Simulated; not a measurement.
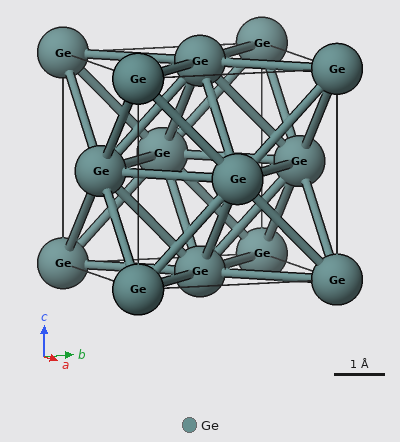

Figure 1. The input geometry (ball-and-stick view of the cell 4 times as large as that of the calculation, set on its symmetry axes, seen slightly off an axis).

## Ge: single-point calculation

System: Ge (1 atom in the cell).
Method: DFT, PBEsol, plane waves, PAW.

The structure was made by swapping elements on the sites of another compound; it need not be a known phase.

Input file
```yaml
crystal:
  lattice:
    - [0.0, 2.163373741, 2.163373741]
    - [2.163373741, 0.0, 2.163373741]
    - [2.163373741, 2.163373741, 0.0]
  atoms:
    - { symbol: Ge, position: [0.0, 0.0, 0.0] }
basis:
  ecutwfc: 420
kpoints:
  mp_grid: { grid: [16, 16, 16] }
hamiltonian:
  xc: pbesol
scf:
  occupations: { method: gaussian, width: 0.1 }
  max_iter: 80
output:
  forces: true
  eigenvalues: true
  Stress: true
```

Launch command:
```bash
dft run input.yaml --threads 1 --pin off --max-ram 1331MiB --backend cpu --events-out ev --progress --plain --runs-dir out
```

The program's output
```
Error: YAML parse error: error: line 20 column 3: unknown field `Stress`, expected one of write_density, write_potential, write_potential_components, volumetric_format, write_bands, fatbands, populations, hubbard, elf, band_densities, bader, dos, optics, efg, charged_corrections, wannier, polarization, topological_invariants, transmission, current_voltage, crpa, pair_interaction, rpa_energy, embedding, core_levels, xc_energy_on_converged_density, boltztrap, local_orbitals, orbitals, eigenstates, states_by_energy, atomic_orbital_hamiltonian, active_space, given_orbital_levels, support_matrices, forces, stress, cutoff_correction, eigenvalues, band_residual_tolerance, publish_guard_bands
  --> <input>:20:3
   |
18 |   forces: true
19 |   eigenvalues: true
20 |   Stress: true
   |   ^ unknown field `Stress`, expected one of write_density, write_potential, write_potential_components, volumetric_format, write_bands, fatbands, populations, hubbard, elf, band_densities, bader, dos, optics, efg, charged_corrections, wannier, polarization, topological_invariants, transmission, current_voltage, crpa, pair_interaction, rpa_energy, embedding, core_levels, xc_energy_on_converged_density, boltztrap, local_orbitals, orbitals, eigenstates, states_by_energy, atomic_orbital_hamiltonian, active_space, given_orbital_levels, support_matrices, forces, stress, cutoff_correction, eigenvalues, band_residual_tolerance, publish_guard_bands
```

Outcome

| quantity | value |
| --- | --- |
| outcome | refused by the program |
| space group (tolerance 0.01 Å) | Fm-3m (225) |
| hardware | 1 CPU thread, shared host |

Diagnosis

The input was spoiled on purpose: a misspelt key (`output.stress`). The program refused the input: “YAML parse error: error: line 20 column 3: unknown field `Stress`, expected one of write_density, write_potential, write_potential_components, volumetric_format, write_bands, fatbands, populations, hubbard, elf, band_densities, bader, dos, optics, efg, charged_corrections, wannier, polarization, …”

Time and hardware: the run behind this lasted 0.02 s of wall time on one thread (processor not recorded). The program was a development build.
